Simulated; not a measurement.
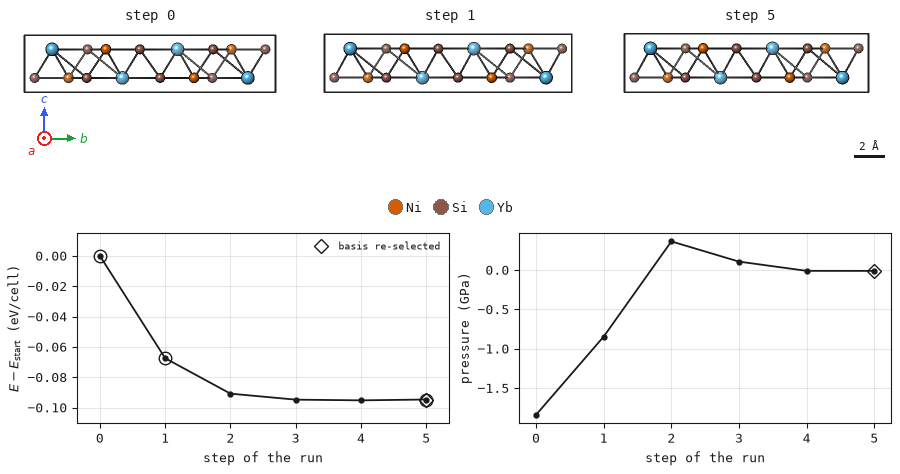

Frames of a relaxation of crystalline YbSi2Ni (set up in Cmcm), marked on the history of the run. A ball-and-stick model of the conventional cell (2 times the calculation's cell), seen along the a axis. Lengths and directions refer to the drawn axes.

These are results of DFT PBE, scalar-relativistic, plane waves, PAW, not measurements. Settings: plane-wave cutoff 420 eV; k-point mesh 8 × 8 × 8; occupations gaussian; smearing width 0.05 eV; no spin polarisation; cell and atoms relaxed; force threshold 0.005 eV/Å; at most 80 steps.

**Describe the path.**

The energy falls by 94.7 meV per cell of the calculation in 4 accepted moves (5 points after the start). Largest force component: 0.27 eV/Å at the start, 0.0048 eV/Å at the end. Pressure: −1.84 GPa at the start and −0.01 GPa at the end. The SCF was repeated once at an unchanged geometry on a basis and grid sized afresh for the cell, which shifted the energy by 0.6 meV per cell of the calculation at most. The largest moves relative to the cell, 0.056 Å, are those of Yb atoms. Largest moves by element: Yb 0.056 Å, Ni 0.037 Å, Si 0.018 Å. The drawn cell changes as follows: a 4.088 → 4.018 Å (−1.7 %), b 16.941 → 16.468 Å (−2.8 %), c 3.855 → 3.944 Å (+2.3 %); the volume changes by −2.3 %. Some distances before and after: Si–Yb 3.266 → 3.150 Å, Ni–Si 2.387 → 2.330 Å, Si–Yb 3.153 → 3.108 Å, Si–Yb 3.035 → 3.070 Å. The space group stays Cmcm (No. 63). The run took 75 s on 8 threads of Arm Neoverse V1, with other jobs on the host, peak memory 1.1 GiB. From step 0 to 1: Yb atoms move most (0.10 Å), volume −1.7 %, energy −67.5 meV per cell of the calculation. From step 1 to 5: Yb atoms move most (0.04 Å), volume −0.6 %, energy −27.2 meV per cell of the calculation.

```
step  E − E(0), meV/atom  largest force component, eV/Å  pressure, GPa  volume, Å³/atom                      note
   0                0.00                         0.2716          -1.84           16.689                          
   1               -8.43                         0.2454          -0.84           16.402                          
   2              -11.35                         0.0483           0.36           16.237                          
   3              -11.85                         0.0153           0.11           16.288                          
   4              -11.90                         0.0047          -0.01           16.308                          
   5              -11.83                         0.0048          -0.01           16.308  same geometry, new basis
```

Limits of the set-up: an element that often carries a moment was run without spin polarisation; 4f states are treated without a Hubbard U.
